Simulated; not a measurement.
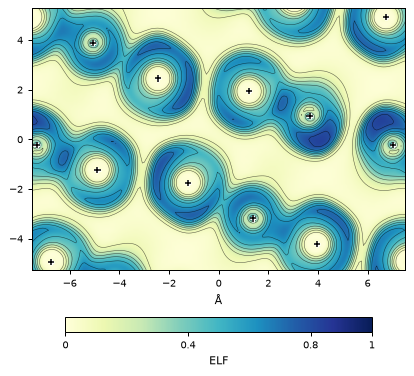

The ELF on a plane through atoms (crosses mark nuclei in the plane).

Method: Kohn-Sham DFT of a periodic cell, r2SCAN, built-in PAW.

Candidates:
A. Te3As2, a = 14.36 Å, b = 4.02 Å, c = 9.90 Å, α = 90.00°, β = 95.11°, γ = 90.00°. Space group C2/m.
B. Mg, a = 3.67 Å, b = 3.67 Å, c = 3.36 Å, α = 90.00°, β = 90.00°, γ = 90.00°. Space group I4/mmm; a structure from a database of computed crystals, not necessarily the ambient phase.

### Which candidate gave the map?

Candidate A: Te3As2 on the (010) plane of the conventional cell, which holds Te and As. Te–As (2.65 Å): the ELF peaks at about 0.75 between the atoms. Te–As (2.76 Å): the ELF peaks at about 0.70 between the atoms.

Run times: of two timed runs behind this (r2SCAN band structure), the shorter took 1.3 s of wall time and the longer 99 s, on 2 to 4 threads of Arm Neoverse V1 or Arm Neoverse V2. The hosts were shared with other jobs. The program was a development build.
